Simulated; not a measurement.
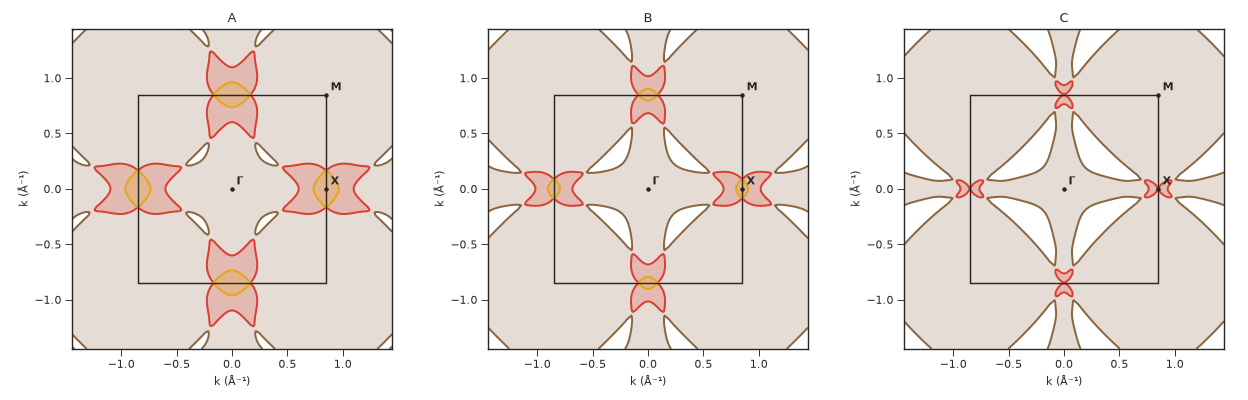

Constant-energy contours of one free-standing ZrSiTe layer cut from the bulk crystal (space group of the slab cell P4/nmm) at the Fermi level, 0.25 eV below it and 0.25 eV above it, in shuffled order (rigid bands, one colour a band; states under the level are shaded).

The calculation used DFT PBE, scalar-relativistic, plane waves, PAW; levels and slopes on a dense k mesh at the converged density. No spin polarisation. k mesh for the levels: 58×58×1. Cell and positions as given, without relaxation (largest force 0.4 eV/Å).

Question: Order the panels by energy.

Answer: C lies 0.25 eV below, B is the Fermi surface and A lies 0.25 eV above: electron regions grow and hole regions shrink with energy.

Question: What does the calculation give for the electrons per cell that each shift takes, and for the density of states?

Answer: Lowering the level removes 0.38 electrons per primitive cell and raising it adds 0.39. The density of states goes from 1.6 through 1.6 to 1.8 states/eV.

Spin-orbit coupling is left out; with Zr and Te it can split, shift or remove sheets. Necks and pockets thinner than about two mesh steps aren't resolved, so separate pockets may in truth be joined.

Timing: the run behind this (6 atoms in its input) needed 2.5 min of wall time on 2 threads of Arm Neoverse V1, with a peak memory of 2.2 GiB. Command: `dft run input.yaml --threads 2 --pin off --max-ram 5120MiB --backend cpu --events-out ev --progress --plain --runs-dir out`. The host was shared with other jobs. The program was a development build.
